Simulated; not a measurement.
```
Ta N O
1.0
     7.67876    0.00000   -0.05478
     0.00000    7.71965    0.00000
    -1.86453   -3.85982    6.51732
Ta N O
8 1 19
Direct
  0.31822 0.39225 0.79107
  0.31822 0.89881 0.79107
  0.81841 0.39634 0.79190
  0.81841 0.89556 0.79190
  0.17032 0.60509 0.20991
  0.17032 0.10482 0.20991
  0.67118 0.60426 0.20857
  0.67118 0.10431 0.20857
  0.35833 0.63901 0.77803
  0.35353 0.14273 0.78546
  0.83828 0.64932 0.79864
  0.83536 0.14982 0.79964
  0.19018 0.35360 0.20720
  0.19380 0.85376 0.20752
  0.68979 0.35231 0.20462
  0.68762 0.85340 0.20680
  0.09405 0.93630 0.87229
  0.09405 0.43599 0.87229
  0.59576 0.93493 0.87555
  0.59576 0.44062 0.87555
  0.40687 0.06623 0.12776
  0.40687 0.56153 0.12776
  0.90744 0.06313 0.12855
  0.90744 0.56542 0.12855
  0.21363 0.75031 0.49946
  0.21363 0.24915 0.49946
  0.73067 0.75018 0.50099
  0.73067 0.25081 0.50099
```

Spin-polarised.

Theory: DFT PBEsol, scalar-relativistic, plane waves, PAW.

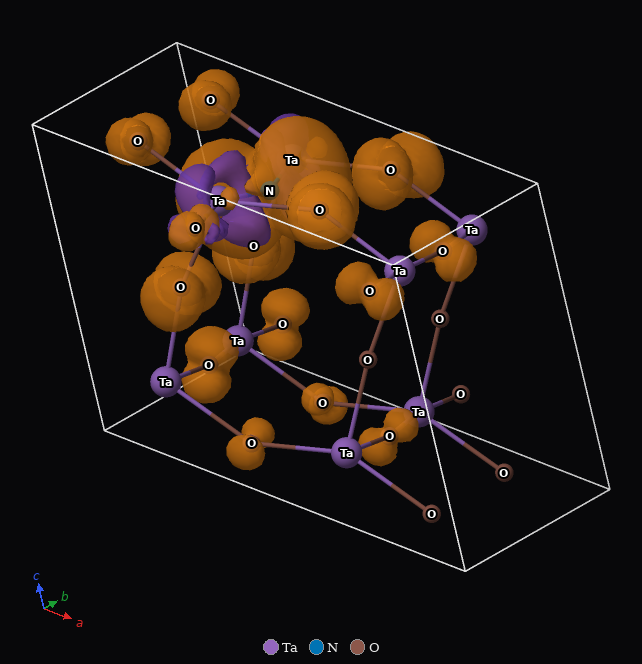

Ta8NO19 (cell with a defect). Isosurfaces of the spin density at +0.005 (orange) and −0.005 e/Å³ (purple), seen slightly off an axis. Sticks mark near contacts.

In a PAW calculation such maps are meaningful between the atoms, not at the nuclei.

Where is the spin, and how is it ordered?

Answer. The largest spin moments sit on N: +0.6 μB in one cell of 28 atoms, with smaller moments on other sites: O (up to +0.05 μB): with much of the spin spread outside that site. The cell of the calculation (28 atoms) carries 1.0 μB of net spin moment.

Run time: the PBEsol relaxation behind this (28 atoms in its input) needed 6.8 min of wall time on 4 threads of Arm Neoverse V1, with a peak memory of 1.6 GiB. Launch command: `dft run input.yaml --threads 4 --pin off --max-ram 10240MiB --backend cpu --events-out ev --progress --plain --runs-dir out`. The host was shared, so the time is rough. The program was a development build.
